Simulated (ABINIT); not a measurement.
## Geometry relaxation, with input and output: SrO (part 2 of 2)

The same run, continued: SrO (Fm-3m, 2 atoms in the cell); Kohn-Sham DFT of a periodic cell, PBE, JTH PAW PBE v2.0, no spin polarisation (ABINIT 10.8.3); cutoff 625.86 eV, 9×9×9 k-mesh, fermi-dirac of 0.05 eV. The structure derives from an entry of the Crystallography Open Database.

Geometry of the input (Å; fractional positions):
```
0.0000  2.5663  2.5663
2.5663  0.0000  2.5663
2.5663  2.5663  0.0000
Sr 0.5000  0.5000  0.5000
O  0.0000  0.0000  0.0000
```

**Output, continued**
```
--- !ResultsGS
iteration_state: {dtset: 1, itime: 2, icycle: 1, }
comment   : Summary of ground state results
lattice_vectors:
- [  0.0000000,   4.8406541,   4.8406541, ]
- [  4.8406541,   0.0000000,   4.8406541, ]
- [  4.8406541,   4.8406541,   0.0000000, ]
lattice_lengths: [   6.84572,    6.84572,    6.84572, ]
lattice_angles: [ 60.000,  60.000,  60.000, ] # degrees, (23, 13, 12)
lattice_volume:   2.2685175E+02
convergence: {deltae: -4.974E-14, res2:  1.326E-10, residm:  4.460E-07, diffor: null, }
etotal    :  -4.73140879E+01
entropy   :   0.00000000E+00
fermie    :   2.33094923E-01
cartesian_stress_tensor: # hartree/bohr^3
- [ -1.27235114E-04,   0.00000000E+00,   0.00000000E+00, ]
- [  0.00000000E+00,  -1.27235114E-04,   0.00000000E+00, ]
- [  0.00000000E+00,   0.00000000E+00,  -1.27235114E-04, ]
pressure_GPa:   3.7434E+00
xred      :
- [  5.0000E-01,   5.0000E-01,   5.0000E-01, Sr]
- [  0.0000E+00,   0.0000E+00,   0.0000E+00,  O]
cartesian_forces: # hartree/bohr
- [ -0.00000000E+00,  -0.00000000E+00,  -0.00000000E+00, ]
- [ -0.00000000E+00,  -0.00000000E+00,  -0.00000000E+00, ]
force_length_stats: {min:   0.00000000E+00, max:   0.00000000E+00, mean:   0.00000000E+00, }
...

 Integrated electronic density in atomic spheres:
 ------------------------------------------------
 Atom  Sphere_radius  Integrated_density
    1        2.20670          7.34326027
    2        1.41465          4.51111970

---OUTPUT-----------------------------------------------------------------------

 Cartesian coordinates (xcart) [bohr]
  4.84065407432160E+00  4.84065407432160E+00  4.84065407432160E+00
  0.00000000000000E+00  0.00000000000000E+00  0.00000000000000E+00
 Reduced coordinates (xred)
  5.00000000000000E-01  5.00000000000000E-01  5.00000000000000E-01
  0.00000000000000E+00  0.00000000000000E+00  0.00000000000000E+00
 Cartesian forces (fcart) [Ha/bohr]; max,rms= 0.00000E+00 0.00000E+00 (free atoms)
 -0.00000000000000E+00 -0.00000000000000E+00 -0.00000000000000E+00
 -0.00000000000000E+00 -0.00000000000000E+00 -0.00000000000000E+00
 Gradient of E wrt nuclear positions in reduced coordinates (gred)
  0.00000000000000E+00  0.00000000000000E+00  0.00000000000000E+00
  0.00000000000000E+00  0.00000000000000E+00  0.00000000000000E+00
 Scale of Primitive Cell (acell) [bohr]
  6.84571864266219E+00  6.84571864266219E+00  6.84571864266219E+00
 Real space primitive translations (rprimd) [bohr]
  0.00000000000000E+00  4.84065407432160E+00  4.84065407432160E+00
  4.84065407432160E+00  0.00000000000000E+00  4.84065407432160E+00
  4.84065407432160E+00  4.84065407432160E+00  0.00000000000000E+00
 Unitary Cell Volume (ucvol) [Bohr^3]=  2.26851752924824E+02
 Angles (23,13,12)= [degrees]
  6.00000000000000E+01  6.00000000000000E+01  6.00000000000000E+01
 Lengths [Bohr]
  6.84571864266219E+00  6.84571864266219E+00  6.84571864266219E+00
 Stress tensor in cartesian coordinates (strten) [Ha/bohr^3]
 -1.27235114245481E-04  0.00000000000000E+00  0.00000000000000E+00
  0.00000000000000E+00 -1.27235114245479E-04  0.00000000000000E+00
  0.00000000000000E+00  0.00000000000000E+00 -1.27235114245483E-04
 Total energy (etotal) [Ha]= -4.73140878697139E+01

 Difference of energy with previous step (new-old):
           Absolute (Ha)= 1.48729E-04
           Relative     = 3.14344E-06

--- Iteration: ( 3/60) Internal Cycle: (1/1)
--------------------------------------------------------------------------------

---SELF-CONSISTENT-FIELD CONVERGENCE--------------------------------------------

--- !BeginCycle
iteration_state: {dtset: 1, itime: 3, icycle: 1, }
solver: {iscf: 17, nstep: 100, nline: 4, wfoptalg: 10, }
tolerances: {tolvrs: 1.00E-09, }
...

     iter   Etot(hartree)      deltaE(h)  residm     nres2
 ETOT  1  -47.314620381258    -4.731E+01 7.653E-05 8.870E-01
 ETOT  2  -47.314648926620    -2.855E-05 1.252E-05 1.150E+00
 ETOT  3  -47.313636992999     1.012E-03 6.335E-05 2.393E-02
 ETOT  4  -47.313667613454    -3.062E-05 5.096E-06 2.383E-03
 ETOT  5  -47.313669624965    -2.012E-06 1.755E-07 3.456E-04
 ETOT  6  -47.313670684336    -1.059E-06 2.080E-07 3.763E-05
 ETOT  7  -47.313670732602    -4.827E-08 2.550E-08 4.383E-06
 ETOT  8  -47.313670729843     2.759E-09 1.012E-07 2.121E-08
 ETOT  9  -47.313670730082    -2.387E-10 1.146E-08 6.301E-08
 ETOT 10  -47.313670730051     3.123E-11 5.405E-08 2.891E-09
 ETOT 11  -47.313670730051     9.237E-14 6.084E-09 2.670E-10

 At SCF step   11       nres2   =  2.67E-10 < tolvrs=  1.00E-09 =>converged.

 Cartesian components of stress tensor (hartree/bohr^3)
  sigma(1 1)= -1.70703303E-04  sigma(3 2)=  0.00000000E+00
  sigma(2 2)= -1.70703303E-04  sigma(3 1)=  0.00000000E+00
  sigma(3 3)= -1.70703303E-04  sigma(2 1)=  0.00000000E+00

--- !ResultsGS
iteration_state: {dtset: 1, itime: 3, icycle: 1, }
comment   : Summary of ground state results
lattice_vectors:
- [  0.0000000,   4.8206902,   4.8206902, ]
- [  4.8206902,   0.0000000,   4.8206902, ]
- [  4.8206902,   4.8206902,   0.0000000, ]
lattice_lengths: [   6.81749,    6.81749,    6.81749, ]
lattice_angles: [ 60.000,  60.000,  60.000, ] # degrees, (23, 13, 12)
lattice_volume:   2.2405656E+02
convergence: {deltae:  9.237E-14, res2:  2.670E-10, residm:  6.084E-09, diffor: null, }
etotal    :  -4.73136707E+01
entropy   :   0.00000000E+00
fermie    :   2.39790129E-01
cartesian_stress_tensor: # hartree/bohr^3
- [ -1.70703303E-04,   0.00000000E+00,   0.00000000E+00, ]
- [  0.00000000E+00,  -1.70703303E-04,   0.00000000E+00, ]
- [  0.00000000E+00,   0.00000000E+00,  -1.70703303E-04, ]
pressure_GPa:   5.0223E+00
xred      :
- [  5.0000E-01,   5.0000E-01,   5.0000E-01, Sr]
- [  0.0000E+00,   0.0000E+00,   0.0000E+00,  O]
cartesian_forces: # hartree/bohr
- [ -0.00000000E+00,  -0.00000000E+00,  -0.00000000E+00, ]
- [ -0.00000000E+00,  -0.00000000E+00,  -0.00000000E+00, ]
force_length_stats: {min:   0.00000000E+00, max:   0.00000000E+00, mean:   0.00000000E+00, }
...

 Integrated electronic density in atomic spheres:
 ------------------------------------------------
 Atom  Sphere_radius  Integrated_density
    1        2.20670          7.34951257
    2        1.41465          4.52931124

---OUTPUT-----------------------------------------------------------------------

 Cartesian coordinates (xcart) [bohr]
  4.82069017994872E+00  4.82069017994872E+00  4.82069017994872E+00
  0.00000000000000E+00  0.00000000000000E+00  0.00000000000000E+00
 Reduced coordinates (xred)
  5.00000000000000E-01  5.00000000000000E-01  5.00000000000000E-01
  0.00000000000000E+00  0.00000000000000E+00  0.00000000000000E+00
 Cartesian forces (fcart) [Ha/bohr]; max,rms= 0.00000E+00 0.00000E+00 (free atoms)
 -0.00000000000000E+00 -0.00000000000000E+00 -0.00000000000000E+00
 -0.00000000000000E+00 -0.00000000000000E+00 -0.00000000000000E+00
 Gradient of E wrt nuclear positions in reduced coordinates (gred)
  0.00000000000000E+00  0.00000000000000E+00  0.00000000000000E+00
  0.00000000000000E+00  0.00000000000000E+00  0.00000000000000E+00
 Scale of Primitive Cell (acell) [bohr]
  6.81748543248228E+00  6.81748543248228E+00  6.81748543248228E+00
 Real space primitive translations (rprimd) [bohr]
  0.00000000000000E+00  4.82069017994872E+00  4.82069017994872E+00
  4.82069017994872E+00  0.00000000000000E+00  4.82069017994872E+00
  4.82069017994872E+00  4.82069017994872E+00  0.00000000000000E+00
 Unitary Cell Volume (ucvol) [Bohr^3]=  2.24056556996496E+02
 Angles (23,13,12)= [degrees]
  6.00000000000000E+01  6.00000000000000E+01  6.00000000000000E+01
 Lengths [Bohr]
  6.81748543248228E+00  6.81748543248228E+00  6.81748543248228E+00
 Stress tensor in cartesian coordinates (strten) [Ha/bohr^3]
 -1.70703302871831E-04  0.00000000000000E+00  0.00000000000000E+00
  0.00000000000000E+00 -1.70703302871833E-04  0.00000000000000E+00
  0.00000000000000E+00  0.00000000000000E+00 -1.70703302871836E-04
 Total energy (etotal) [Ha]= -4.73136707300507E+01

 Difference of energy with previous step (new-old):
           Absolute (Ha)= 4.17140E-04
           Relative     = 8.81643E-06

 At Broyd/MD step   3, gradients are converged :
  max grad (force/stress) = 7.5680E-05 < tolmxf= 2.0000E-04 ha/bohr (free atoms)

================================================================================

 ----iterations are completed or convergence reached----

 Mean square residual over all n,k,spin=   16.300E-12; max=  60.841E-10
 reduced coordinates (array xred) for    2 atoms
       0.500000000000      0.500000000000      0.500000000000
       0.000000000000      0.000000000000      0.000000000000
 rms dE/dt=  0.0000E+00; max dE/dt=  0.0000E+00; dE/dt below (all hartree)
    1       0.000000000000      0.000000000000      0.000000000000
    2       0.000000000000      0.000000000000      0.000000000000

 cartesian coordinates (angstrom) at end:
    1      2.55099938232212     2.55099938232212     2.55099938232212
    2      0.00000000000000     0.00000000000000     0.00000000000000

 cartesian forces (hartree/bohr) at end:
    1     -0.00000000000000    -0.00000000000000    -0.00000000000000
    2     -0.00000000000000    -0.00000000000000    -0.00000000000000
 frms,max,avg= 0.0000000E+00 0.0000000E+00   0.000E+00  0.000E+00  0.000E+00 h/b

 cartesian forces (eV/Angstrom) at end:
    1     -0.00000000000000    -0.00000000000000    -0.00000000000000
    2     -0.00000000000000    -0.00000000000000    -0.00000000000000
 frms,max,avg= 0.0000000E+00 0.0000000E+00   0.000E+00  0.000E+00  0.000E+00 e/A
 length scales=  6.817485432482  6.817485432482  6.817485432482 bohr
              =  3.607657924085  3.607657924085  3.607657924085 angstroms
 Fermi (or HOMO) energy (hartree) =   0.23979   Average Vxc (hartree)=  -0.37724
 Eigenvalues (hartree) for nkpt=  35  k points:
 kpt#   1, nband= 12, wtk=  0.00137, kpt=  0.0000  0.0000  0.0000 (reduced coord)
  -1.00814   -0.37852   -0.33235   -0.33235   -0.33235    0.17630    0.17630    0.17630
   0.32984    0.40834    0.40834    0.40834
      occupation numbers for kpt#   1
   2.00000    2.00000    2.00000    2.00000    2.00000    2.00000    2.00000    2.00000
   0.00000    0.00000    0.00000    0.00000
 prteigrs : prtvol=0 or 1, do not print more k-points.

--- !EnergyTerms
iteration_state     : {dtset: 1, itime: 3, icycle: 1, }
comment             : Components of total free energy in Hartree
kinetic             :  1.71114270576397E+01
hartree             :  8.49093437726116E+00
xc                  : -9.92818891266745E+00
Ewald energy        : -3.91183191671733E+01
psp_core            :  1.99316383252416E+00
local_psp           : -3.08463332524756E+01
PAW spherical_terms :  4.98364653056441E+00
internal            : -4.73136695343269E+01
'-kT*entropy'       :  1.25327081198538E-15
total_energy        : -4.73136695343269E+01
total_energy_eV     : -1.28747053641327E+03
...

--- !EnergyTermsDC
iteration_state     : {dtset: 1, itime: 3, icycle: 1, }
comment             : '"Double-counting" decomposition of free energy'
band_energy         : -3.95362077007589E+00
Ewald energy        : -3.91183191671733E+01
psp_core            :  1.99316383252416E+00
xc_dc               : -7.61310899882474E+00
PAW spherical_terms :  1.37821437349908E+00
internal            : -4.73136707300507E+01
'-kT*entropy'       :  1.25327081198538E-15
total_energy_dc     : -4.73136707300507E+01
total_energy_dc_eV  : -1.28747056895058E+03
...

--- !EnergyTermsWithPAWCore
iteration_state     : {dtset: 1, itime: 3, icycle: 1, }
comment             : 'Components of total free energy, including PAW core contributions'
Total energy        : -3.25493608682175E+03
Total energy DC     : -3.25493608801748E+03
Total energy (eV)   : -8.85713230644887E+04
Total energy DC (eV): -8.85713230970260E+04
...

 Cartesian components of stress tensor (hartree/bohr^3)
  sigma(1 1)= -1.70703303E-04  sigma(3 2)=  0.00000000E+00
  sigma(2 2)= -1.70703303E-04  sigma(3 1)=  0.00000000E+00
  sigma(3 3)= -1.70703303E-04  sigma(2 1)=  0.00000000E+00

-Cartesian components of stress tensor (GPa)         [Pressure=  5.0223E+00 GPa]
- sigma(1 1)= -5.02226456E+00  sigma(3 2)=  0.00000000E+00
- sigma(2 2)= -5.02226456E+00  sigma(3 1)=  0.00000000E+00
- sigma(3 3)= -5.02226456E+00  sigma(2 1)=  0.00000000E+00

== END DATASET(S) ==============================================================
================================================================================

 -outvars: echo values of variables after computation  --------
            acell      6.8174854325E+00  6.8174854325E+00  6.8174854325E+00 Bohr
           etotal     -4.7313670730E+01
            fcart     -0.0000000000E+00 -0.0000000000E+00 -0.0000000000E+00
                      -0.0000000000E+00 -0.0000000000E+00 -0.0000000000E+00
            rprim      0.0000000000E+00  7.0710678119E-01  7.0710678119E-01
                       7.0710678119E-01  0.0000000000E+00  7.0710678119E-01
                       7.0710678119E-01  7.0710678119E-01  0.0000000000E+00
           strten     -1.7070330287E-04 -1.7070330287E-04 -1.7070330287E-04
                       0.0000000000E+00  0.0000000000E+00  0.0000000000E+00
           xangst      2.5509993823E+00  2.5509993823E+00  2.5509993823E+00
                       0.0000000000E+00  0.0000000000E+00  0.0000000000E+00
             xred      5.0000000000E-01  5.0000000000E-01  5.0000000000E-01
                       0.0000000000E+00  0.0000000000E+00  0.0000000000E+00
 Calculation completed.
```

**Trajectory as extended XYZ (Å, eV, eV/Å), 3 frames, from step=0 to step=2**
```
2
Lattice="0.0000 2.5663 2.5663 2.5663 0.0000 2.5663 2.5663 2.5663 0.0000" Properties=species:S:1:pos:R:3:forces:R:3 step=0 energy=-1287.48597
Sr    2.5663    2.5663    2.5663    0.0000   0.0000   0.0000
O     0.0000    0.0000    0.0000    0.0000   0.0000   0.0000
2
Lattice="0.0000 2.5616 2.5616 2.5616 0.0000 2.5616 2.5616 2.5616 0.0000" Properties=species:S:1:pos:R:3:forces:R:3 step=1 energy=-1287.48192
Sr    2.5616    2.5616    2.5616    0.0000   0.0000   0.0000
O     0.0000    0.0000    0.0000    0.0000   0.0000   0.0000
2
Lattice="0.0000 2.5510 2.5510 2.5510 0.0000 2.5510 2.5510 2.5510 0.0000" Properties=species:S:1:pos:R:3:forces:R:3 step=2 energy=-1287.47057
Sr    2.5510    2.5510    2.5510    0.0000   0.0000   0.0000
O     0.0000    0.0000    0.0000    0.0000   0.0000   0.0000
```

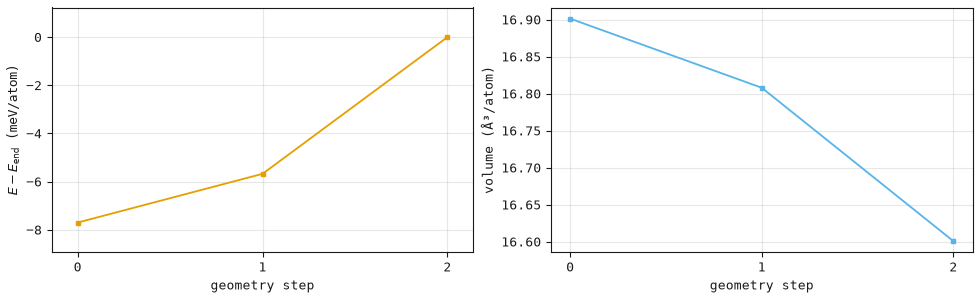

*Progress of the relaxation, step by step (steps are counted from 0).*

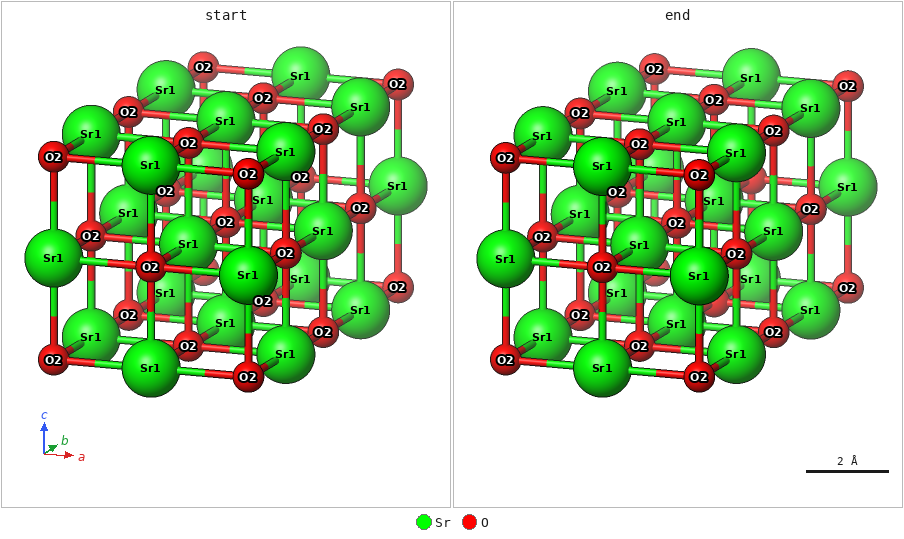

*Before (left) and after (right) the relaxation, at one scale (ball-and-stick view of the cell 4 times as large as that of the calculation, set on its symmetry axes, repeated 1 × 2 × 1, seen slightly off an axis).*

No atom moves by more than 0.005 Å relative to the cell. The drawn cell changes as follows: a = b = c 5.133 → 5.102 Å (−0.6 %); the volume changes by −1.8 %. Among the contacts that change: Sr1–O2 2.566 → 2.551 Å. The space group stays Fm-3m (No. 225). Over 2 geometry steps the energy rises by 7.7 meV per atom. All forces vanish by symmetry, so only the cell relaxes. (Atoms are counted from 1 in the order of the input.)

**Summary**

```json
{"quantity": "outcome", "value": "converged"}
{"quantity": "space group (tolerance 0.01 Å)", "value": "Fm-3m (225)"}
{"quantity": "electrons treated", "value": "16"}
{"quantity": "free energy", "value": "−1287.4706 eV"}
{"quantity": "Fermi energy", "value": "6.525 eV"}
{"quantity": "gap on the k-point mesh", "value": "3.36 eV"}
{"quantity": "pressure", "value": "5.02 GPa"}
{"quantity": "final volume", "value": "33.20 Å³"}
{"quantity": "largest force (length of the vector) at the end", "value": "under 0.001 eV/Å"}
{"quantity": "final cell", "value": "a = 3.608 Å, b = 3.608 Å, c = 3.608 Å, α = 60.00°, β = 60.00°, γ = 60.00°"}
```

**Notes**

The cell is under a pressure of 5.0 GPa at this level, so it is not at its volume of zero pressure.
